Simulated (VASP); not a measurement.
**Electronic-structure run, with input and output: EuO (part 2 of 3)**

Continued. System: EuO (2 atoms in the cell). Method: Kohn-Sham DFT of a periodic cell, PBE, DFT+U, spin-orbit coupling, VASP PAW PBE potentials, recommended (VASP 6.6.1); cutoff 520 eV, 12×12×12 k-mesh, Gaussian smearing of 0.02 eV, non-collinear spins. The structure derives from an entry of the Crystallography Open Database.

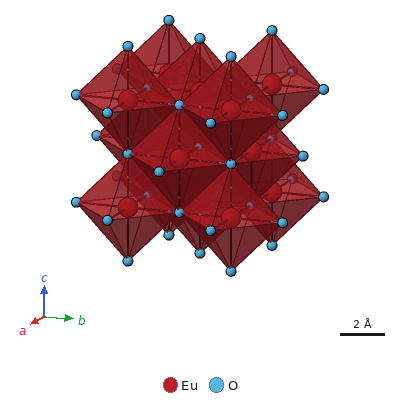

Figure 1. The input geometry (polyhedral view of the cell 4 times as large as that of the calculation, set on its symmetry axes, seen slightly off an axis; polyhedra are completed across the faces of the cell).

**Parts of OUTCAR, continued**
```
  o =  0.0001  v = -0.0204  0.0000  0.0308  0.0000  0.0000 -0.0000 -0.0000  0.0000 -0.9986 -0.0000 -0.0000 -0.0000  0.0000 -0.0000      0.0000  0.0000  0.0000 -0.0000 -0.0308  0.0000 -0.0204 -0.0000 -0.0000  0.0000 -0.0000  0.0000 -0.0063 -0.0000
  o =  0.0013  v =  0.0000  0.0145  0.0000 -0.0000  0.0000 -0.0086 -0.0000 -0.1221 -0.0000  0.1582  0.0000 -0.5361 -0.0000 -0.4139      0.0000  0.0490  0.0000  0.0000 -0.0000  0.0025  0.0000 -0.4139 -0.0000  0.5361 -0.0000  0.1582  0.0000  0.1221
  o =  0.0013  v = -0.0202  0.0000 -0.0310 -0.0000  0.0000 -0.0000  0.0000  0.0000  0.0052 -0.0000  0.0000 -0.0000  0.0000 -0.0000      0.0000  0.0000  0.0000 -0.0000  0.0310  0.0000 -0.0202 -0.0000 -0.0000  0.0000  0.0000  0.0000 -0.9986  0.0000
  o =  0.0013  v = -0.0000 -0.0000 -0.0000  0.0043  0.0000 -0.0000 -0.0000 -0.4330  0.0000  0.5547 -0.0000 -0.0470 -0.0000 -0.0367      0.0000 -0.0000  0.0000  0.0508  0.0000 -0.0000 -0.0000  0.0367 -0.0000 -0.0470 -0.0000 -0.5547 -0.0000 -0.4330
  o =  0.0045  v =  0.0000  0.0000 -0.0000  0.0211  0.0000  0.0000 -0.0000 -0.4709  0.0000 -0.3661  0.0000 -0.2324 -0.0000  0.2990      0.0000  0.0000 -0.0000 -0.0332 -0.0000 -0.0000 -0.0000 -0.2990  0.0000 -0.2324 -0.0000  0.3661  0.0000 -0.4709
  o =  0.0045  v = -0.0000  0.0000  0.0433  0.0000  0.0009 -0.0000 -0.0000 -0.0000 -0.0000 -0.0000  0.0213 -0.0000 -0.0000  0.0000      0.0000  0.0000 -0.0009 -0.0000  0.0433 -0.0000  0.0000  0.0000  0.0000  0.0000  0.9979 -0.0000  0.0000  0.0000
  o =  0.0046  v = -0.0000 -0.0032  0.0000  0.0000 -0.0000 -0.0348 -0.0000  0.4076  0.0000  0.3145 -0.0000 -0.2953 -0.0000  0.3827      0.0000 -0.0030  0.0000 -0.0000  0.0000  0.0371 -0.0000  0.3827 -0.0000  0.2953  0.0000  0.3145 -0.0000 -0.4076
  o =  0.9618  v = -0.0000  0.9632 -0.0000 -0.0000 -0.0000  0.0117  0.0000  0.0301  0.0000 -0.0188 -0.0000  0.0008 -0.0000  0.0014      0.0000  0.0433 -0.0000  0.0000 -0.0000 -0.2603  0.0000  0.0014 -0.0000 -0.0008  0.0000 -0.0188  0.0000 -0.0301
  o =  0.9663  v = -0.6945 -0.0000 -0.1326  0.0000  0.0000  0.0000 -0.0000 -0.0000 -0.0000  0.0000 -0.0000  0.0000  0.0000  0.0000      0.0000 -0.0000 -0.0000  0.0000 -0.1326  0.0000  0.6945 -0.0000  0.0000  0.0000  0.0115  0.0000  0.0000  0.0000
  o =  0.9734  v = -0.0750 -0.0000 -0.7018 -0.0000  0.0000 -0.0000  0.0000  0.0000 -0.0405  0.0000 -0.0000 -0.0000 -0.0000 -0.0000      0.0000  0.0000  0.0000 -0.0000  0.7018 -0.0000 -0.0750 -0.0000  0.0000 -0.0000  0.0000 -0.0000  0.0464 -0.0000
  o =  0.9736  v = -0.0000 -0.0000 -0.0000  0.9924  0.0000 -0.0000  0.0000  0.0000 -0.0000 -0.0048 -0.0000  0.0453 -0.0000  0.0002      0.0000  0.0000 -0.0000  0.1049  0.0000 -0.0000 -0.0000 -0.0002 -0.0000  0.0453  0.0000  0.0048  0.0000  0.0000
  o =  0.9757  v =  0.0000  0.0130 -0.0000 -0.0000 -0.0000 -0.9629 -0.0000 -0.0009  0.0000 -0.0016  0.0000  0.0330 -0.0000 -0.0173      0.0000  0.2600  0.0000  0.0000 -0.0000  0.0480 -0.0000 -0.0173 -0.0000 -0.0330  0.0000 -0.0016 -0.0000  0.0009
  o =  0.9758  v =  0.1329 -0.0000 -0.6932 -0.0000  0.0000  0.0000  0.0000 -0.0000 -0.0000 -0.0000 -0.0000 -0.0000 -0.0000  0.0000      0.0000 -0.0000 -0.0000 -0.0000 -0.6932  0.0000 -0.1329  0.0000 -0.0000  0.0000  0.0602 -0.0000 -0.0000  0.0000
  o =  0.9779  v =  0.7025 -0.0000 -0.0749  0.0000  0.0000 -0.0000 -0.0000  0.0000 -0.0332  0.0000  0.0000  0.0000  0.0000  0.0000      0.0000  0.0000  0.0000  0.0000  0.0749 -0.0000  0.7025  0.0000 -0.0000 -0.0000 -0.0000  0.0000 -0.0239 -0.0000

 number of electron      22.9999993 magnetization       0.0000000     -0.0000000      6.9633718

 Free energy of the ion-electron system (eV)
  ---------------------------------------------------
  ext. energy  EPLUGINS =         0.00000000
  ---------------------------------------------------
  free energy    TOTEN  =       -21.67973968 eV

  energy without entropy =      -21.67972309  energy(sigma->0) =      -21.67973139

 E-fermi :   3.8080     XC(G=0): -10.7622     alpha+bet :-11.8745

 val. band max:        3.7916236488   @ k =   0.1667   0.1667   0.0000
 cond. band min:       3.8253043632   @ k =   0.0833   0.0833   0.0000
 fundamental gap:      0.0336807143
 Fermi energy:         3.8079778288

 k-point     1 :       0.0000    0.0000    0.0000
  band No.  band energies     occupation
      1     -36.0239      1.00000
      2     -32.9383      1.00000
      3     -16.5743      1.00000
      4     -15.8692      1.00000
      5     -14.0593      1.00000
      6     -13.9730      1.00000
      7     -13.4402      1.00000
      8     -12.3042      1.00000
      9     -11.6916      1.00000
     10     -11.2130      1.00000
     11       0.6418      1.00000
     12       0.6501      1.00000
     13       0.6581      1.00000
     14       1.0065      1.00000
     15       1.0463      1.00000
     16       1.0862      1.00000
     17       2.7345      1.00000
     18       3.0391      1.00000
     19       3.1507      1.00000
     20       3.2486      1.00000
     21       3.5882      1.00000
     22       3.6434      1.00000
     23       3.8487      0.00199
     24       4.5527      0.00000
     25       5.3500      0.00000
     26       6.5320      0.00000
     27       6.5711      0.00000
     28       6.6249      0.00000
     29       7.4951      0.00000
     30       7.5522      0.00000
     31       7.5913      0.00000
     32       8.8374      0.00000
     33       8.8405      0.00000
     34       9.9165      0.00000
     35       9.9193      0.00000

 k-point     2 :       0.0833    0.0000    0.0000
  band No.  band energies     occupation
      1     -36.0174      1.00000
      2     -32.9296      1.00000
      3     -16.6180      1.00000
      4     -15.9248      1.00000
      5     -14.1408      1.00000
      6     -14.0750      1.00000
      7     -13.3071      1.00000
      8     -12.2672      1.00000
      9     -11.6698      1.00000
     10     -11.1965      1.00000
     11       0.4647      1.00000
     12       0.5898      1.00000
     13       0.6001      1.00000
     14       0.8310      1.00000
     15       0.9357      1.00000
     16       0.9779      1.00000
     17       2.7360      1.00000
     18       3.0144      1.00000
     19       3.1291      1.00000
     20       3.2384      1.00000
     21       3.5095      1.00000
     22       3.5684      1.00000
     23       3.7812      0.97062
     24       4.9430      0.00000
     25       5.6951      0.00000
     26       6.5544      0.00000
     27       6.7093      0.00000
     28       6.7641      0.00000
     29       7.4326      0.00000
     30       7.6618      0.00000
     31       7.7154      0.00000
     32       9.0505      0.00000
     33       9.0572      0.00000
     34      10.1067      0.00000
     35      10.1116      0.00000

 k-point     3 :       0.1667    0.0000    0.0000
  band No.  band energies     occupation
      1     -35.9993      1.00000
      2     -32.9058      1.00000
      3     -16.7442      1.00000
      4     -16.0658      1.00000
      5     -14.3505      1.00000
      6     -14.2126      1.00000
      7     -13.0884      1.00000
      8     -12.1769      1.00000
      9     -11.6244      1.00000
     10     -11.1416      1.00000
     11       0.0317      1.00000
     12       0.3492      1.00000
     13       0.4459      1.00000
     14       0.4517      1.00000
     15       0.6983      1.00000
     16       0.7322      1.00000
     17       2.7425      1.00000
     18       2.9497      1.00000
     19       3.0714      1.00000
     20       3.2228      1.00000
     21       3.3683      1.00000
     22       3.4270      1.00000
     23       3.6532      1.00000
     24       5.8395      0.00000
     25       6.5575      0.00000
     26       6.5713      0.00000
     27       7.1433      0.00000
     28       7.1811      0.00000
     29       7.3135      0.00000
     30       8.0609      0.00000
     31       8.1175      0.00000
     32       9.6217      0.00000
     33       9.6435      0.00000
     34      10.6262      0.00000
     35      10.6449      0.00000

 k-point     4 :       0.2500    0.0000    0.0000
  band No.  band energies     occupation
      1     -35.9746      1.00000
      2     -32.8731      1.00000
      3     -16.9282      1.00000
      4     -16.2374      1.00000
      5     -14.5728      1.00000
      6     -14.3238      1.00000
      7     -12.9209      1.00000
      8     -12.0623      1.00000
      9     -11.5888      1.00000
     10     -11.0502      1.00000
     11      -0.4598      1.00000
     12      -0.1828      1.00000
     13       0.2438      1.00000
     14       0.2506      1.00000
     15       0.4056      1.00000
     16       0.4284      1.00000
     17       2.7552      1.00000
     18       2.8698      1.00000
     19       2.9986      1.00000
     20       3.2090      1.00000
     21       3.2524      1.00000
     22       3.3031      1.00000
     23       3.5335      1.00000
     24       6.6567      0.00000
     25       7.0025      0.00000
     26       7.1992      0.00000
     27       7.7615      0.00000
     28       7.7849      0.00000
     29       7.8676      0.00000
     30       8.6738      0.00000
     31       8.7369      0.00000
     32      10.4157      0.00000
     33      10.4581      0.00000
     34      11.3513      0.00000
     35      11.3892      0.00000

 k-point     5 :       0.3333    0.0000    0.0000
  band No.  band energies     occupation
      1     -35.9497      1.00000
      2     -32.8401      1.00000
      3     -17.1183      1.00000
      4     -16.3943      1.00000
      5     -14.7511      1.00000
      6     -14.4004      1.00000
      7     -12.8271      1.00000
      8     -11.9519      1.00000
      9     -11.5692      1.00000
     10     -10.9516      1.00000
     11      -0.8851      1.00000
     12      -0.6405      1.00000
     13       0.0506      1.00000
     14       0.0551      1.00000
     15       0.1382      1.00000
     16       0.1512      1.00000
     17       2.7606      1.00000
     18       2.8109      1.00000
     19       2.9361      1.00000
     20       3.1487      1.00000
     21       3.1919      1.00000
     22       3.2639      1.00000
     23       3.4507      1.00000
     24       6.8616      0.00000
     25       7.4099      0.00000
     26       8.1965      0.00000
     27       8.4792      0.00000
     28       8.5618      0.00000
     29       8.9185      0.00000
     30       9.3959      0.00000
     31       9.4728      0.00000
     32      11.3047      0.00000
     33      11.3728      0.00000
     34      12.1151      0.00000
     35      12.1706      0.00000

 [... the levels of 18 k-points are left out ...]

 k-point    24 :       0.0000    0.0833    0.5000
  band No.  band energies     occupation
      1     -35.9226      1.00000
      2     -32.8041      1.00000
      3     -17.2830      1.00000
      4     -16.5262      1.00000
      5     -14.8790      1.00000
      6     -14.4725      1.00000
      7     -12.8265      1.00000
      8     -11.9190      1.00000
      9     -11.5997      1.00000
     10     -10.9319      1.00000
     11      -1.1328      1.00000
     12      -0.9080      1.00000
     13      -0.0806      1.00000
     14      -0.0706      1.00000
     15      -0.0352      1.00000
     16      -0.0270      1.00000
     17       2.7247      1.00000
     18       2.8057      1.00000
     19       2.8917      1.00000
     20       3.0831      1.00000
     21       3.1484      1.00000
     22       3.2818      1.00000
     23       3.3862      1.00000
     24       7.1222      0.00000
     25       7.7474      0.00000
     26       8.5761      0.00000
     27       9.2780      0.00000
     28       9.4426      0.00000
     29      10.0961      0.00000
     30      10.4635      0.00000
     31      10.8729      0.00000
     32      12.6528      0.00000
     33      12.7511      0.00000
     34      13.0109      0.00000
     35      13.1157      0.00000

 [... further k-points ...]

------------------------ aborting loop because EDIFF is reached ----------------------------------------

  FORCE on cell =-STRESS in cart. coord.  units (eV):
  Direction    XX          YY          ZZ          XY          YZ          ZX
  --------------------------------------------------------------------------------------
  -------------------------------------------------------------------------------------
  Total        0.2409472      0.2409472      0.2431066     -0.0000005      0.0000000      0.0000000
  in kB       11.3452698     11.3452698     11.4469517     -0.0000212      0.0000000      0.0000000
  external PRESSURE =      11.3791638 kB  Pullay stress =       0.0000000 kB

 VOLUME and BASIS-vectors are now :
 -----------------------------------------------------------------------------
  energy-cutoff  :      520.00
  volume of cell :       34.03
      direct lattice vectors                 reciprocal lattice vectors
     0.000000000  2.571950000  2.571950000    -0.194405023  0.194405023  0.194405023
     2.571950000  0.000000000  2.571950000     0.194405023 -0.194405023  0.194405023
     2.571950000  2.571950000  0.000000000     0.194405023  0.194405023 -0.194405023

 POSITION                                       TOTAL-FORCE (eV/Angst)
 -----------------------------------------------------------------------------------
      0.00000      0.00000      0.00000         0.000000      0.000000      0.000000
      2.57195      2.57195      2.57195        -0.000000     -0.000000      0.000000
 -----------------------------------------------------------------------------------
    total drift:                                0.000000      0.000000      0.000000

  FREE ENERGIE OF THE ION-ELECTRON SYSTEM (eV)
  ---------------------------------------------------
  free  energy   TOTEN  =       -21.6797396832 eV

  energy  without entropy=      -21.6797230944  energy(sigma->0) =      -21.67973139

 orbital moment (x)

 # of ion     p       d       f       tot
 ------------------------------------------------
  1         0.000   0.000   0.000   0.000
  2         0.000   0.000   0.000   0.000
 ------------------------------------------------
            0.000   0.000   0.000   0.000

 orbital moment (y)

 # of ion     p       d       f       tot
 ------------------------------------------------
  1         0.000   0.000   0.000   0.000
  2        -0.000   0.000   0.000  -0.000
 ------------------------------------------------
            0.000   0.000   0.000   0.000

 orbital moment (z)

 # of ion     p       d       f       tot
 ------------------------------------------------
  1        -0.013  -0.002  -0.031  -0.046
  2         0.001   0.000   0.000   0.001
 ------------------------------------------------
           -0.012  -0.002  -0.031  -0.045

 Spin-Orbit-Coupling matrix elements

 Ion:    1  E_soc:     -1.0992551
 l=   1
     0.0000000    -0.1499645    -0.1499668
    -0.1499645     0.0000000    -0.1499645
    -0.1499668    -0.1499645     0.0000000
 l=   2
     0.0000000    -0.0000473     0.0000000    -0.0000473    -0.0003147
    -0.0000473     0.0000000    -0.0002829    -0.0000674    -0.0000933
     0.0000000    -0.0002829     0.0000000    -0.0002829     0.0000000
    -0.0000473    -0.0000674    -0.0002829     0.0000000    -0.0000933
    -0.0003147    -0.0000933     0.0000000    -0.0000933     0.0000000
 l=   3
     0.0000000    -0.0049878     0.0000000     0.0000000     0.0000000    -0.0050324    -0.0033539
    -0.0049878     0.0000000    -0.0083079     0.0000000    -0.0083079    -0.0015618    -0.0049878
     0.0000000    -0.0083079     0.0000000    -0.0199247    -0.0003392    -0.0083711     0.0000000
     0.0000000     0.0000000    -0.0199247     0.0000000    -0.0199247     0.0000000     0.0000000
     0.0000000    -0.0083079    -0.0003392    -0.0199247     0.0000000    -0.0083711     0.0000000
    -0.0050324    -0.0015618    -0.0083711     0.0000000    -0.0083711     0.0000000    -0.0050324
    -0.0033539    -0.0049878     0.0000000     0.0000000     0.0000000    -0.0050324     0.0000000

 Ion:    2  E_soc:     -0.0005969
 l=   1
     0.0000000    -0.0001034    -0.0000916
    -0.0001034     0.0000000    -0.0001034
    -0.0000916    -0.0001034     0.0000000
 l=   2
     0.0000000     0.0000000     0.0000000     0.0000000     0.0000000
     0.0000000     0.0000000     0.0000000     0.0000000     0.0000000
     0.0000000     0.0000000     0.0000000     0.0000000     0.0000000
     0.0000000     0.0000000     0.0000000     0.0000000     0.0000000
     0.0000000     0.0000000     0.0000000     0.0000000     0.0000000
 l=   3
     0.0000000     0.0000000     0.0000000     0.0000000     0.0000000     0.0000000     0.0000000
     0.0000000     0.0000000     0.0000000     0.0000000     0.0000000     0.0000000     0.0000000
     0.0000000     0.0000000     0.0000000     0.0000000     0.0000000     0.0000000     0.0000000
     0.0000000     0.0000000     0.0000000     0.0000000     0.0000000     0.0000000     0.0000000
     0.0000000     0.0000000     0.0000000     0.0000000     0.0000000     0.0000000     0.0000000
     0.0000000     0.0000000     0.0000000     0.0000000     0.0000000     0.0000000     0.0000000
     0.0000000     0.0000000     0.0000000     0.0000000     0.0000000     0.0000000     0.0000000

 total charge

# of ion       s       p       d       f       tot
--------------------------------------------------
    1        2.033   5.837   0.305   6.813  14.988
    2        1.555   3.406   0.000   0.000   4.961
--------------------------------------------------
tot          3.588   9.242   0.305   6.813  19.948

 magnetization (x)

# of ion       s       p       d       f       tot
--------------------------------------------------
    1        0.000   0.000   0.000   0.000   0.000
    2        0.000   0.000   0.000   0.000   0.000
--------------------------------------------------
tot          0.000   0.000   0.000   0.000   0.000

 magnetization (y)

# of ion       s       p       d       f       tot
--------------------------------------------------
    1        0.000   0.000   0.000   0.000   0.000
    2        0.000   0.000   0.000   0.000   0.000
--------------------------------------------------
tot          0.000   0.000   0.000   0.000   0.000

 magnetization (z)

# of ion       s       p       d       f       tot
--------------------------------------------------
    1       -0.014  -0.107   0.072   6.744   6.694
    2       -0.005  -0.089   0.000   0.000  -0.094
--------------------------------------------------
tot         -0.019  -0.197   0.072   6.744   6.600
```

**CONTCAR**
```
EuO
   1.00000000000000
     0.0000000000000000    2.5719500000000002    2.5719500000000002
     2.5719500000000002    0.0000000000000000    2.5719500000000002
     2.5719500000000002    2.5719500000000002    0.0000000000000000
  Eu              O
     1     1
Direct
     0.0000000000000000    0.0000000000000000    0.0000000000000000
     0.5000000000000000    0.5000000000000000    0.5000000000000000

  0.00000000E+00  0.00000000E+00  0.00000000E+00
  0.00000000E+00  0.00000000E+00  0.00000000E+00
```

The run was set up as follows.

**INCAR**
```
SYSTEM = EuO
PREC = Accurate
ENCUT = 520
EDIFF = 1E-7
ISMEAR = 0
SIGMA = 0.02
LREAL = .False.
LASPH = .True.
NELM = 100
ALGO = Normal
ISIF = 2
LWAVE = .False.
LCHARG = .False.
MAGMOM = 0 0 7 0 0 0
LORBIT = 11
LSORBIT = .True.
GGA_COMPAT = .False.
LORBMOM = .True.
LMAXMIX = 6
LDAU = .True.
LDAUTYPE = 2
LDAUL = 3 -1
LDAUU = 6 0
LDAUJ = 0 0
LDAUPRINT = 1
GGA = PE
NBANDS = 35
```

**KPOINTS**
```
Automatic mesh
0
Gamma
  12 12 12
  0 0 0
```

**KPOINTS_OPT**
```
path GXWKGLUWLK,UX
10
line-mode
reciprocal
 0.0000000000  0.0000000000  0.0000000000  G
 0.5000000000  0.0000000000  0.5000000000  X

 0.5000000000  0.0000000000  0.5000000000  X
 0.5000000000  0.2500000000  0.7500000000  W

 0.5000000000  0.2500000000  0.7500000000  W
 0.3750000000  0.3750000000  0.7500000000  K

 0.3750000000  0.3750000000  0.7500000000  K
 0.0000000000  0.0000000000  0.0000000000  G

 0.0000000000  0.0000000000  0.0000000000  G
 0.5000000000  0.5000000000  0.5000000000  L

 0.5000000000  0.5000000000  0.5000000000  L
 0.6250000000  0.2500000000  0.6250000000  U

 0.6250000000  0.2500000000  0.6250000000  U
 0.5000000000  0.2500000000  0.7500000000  W

 0.5000000000  0.2500000000  0.7500000000  W
 0.5000000000  0.5000000000  0.5000000000  L

 0.5000000000  0.5000000000  0.5000000000  L
 0.3750000000  0.3750000000  0.7500000000  K

 0.6250000000  0.2500000000  0.6250000000  U
 0.5000000000  0.0000000000  0.5000000000  X
```

**POSCAR**
```
EuO
1.0
    0.0000000000      2.5719500000      2.5719500000
    2.5719500000      0.0000000000      2.5719500000
    2.5719500000      2.5719500000      0.0000000000
Eu O
1 1
Direct
    0.0000000000      0.0000000000      0.0000000000
    0.5000000000      0.5000000000      0.5000000000
```

Launch command:
```bash
cat potpaw_PBE.64/Eu/POTCAR potpaw_PBE.64/O/POTCAR > POTCAR
mpirun -np 1 vasp_ncl > vasp.out
```

Timing: the PBE+U band structure with spin-orbit coupling behind this (2 atoms in its input) took 28 min of wall time on one MPI rank of Intel Xeon Platinum 8488C (Sapphire Rapids). The host was shared with other jobs, which can slow a run.
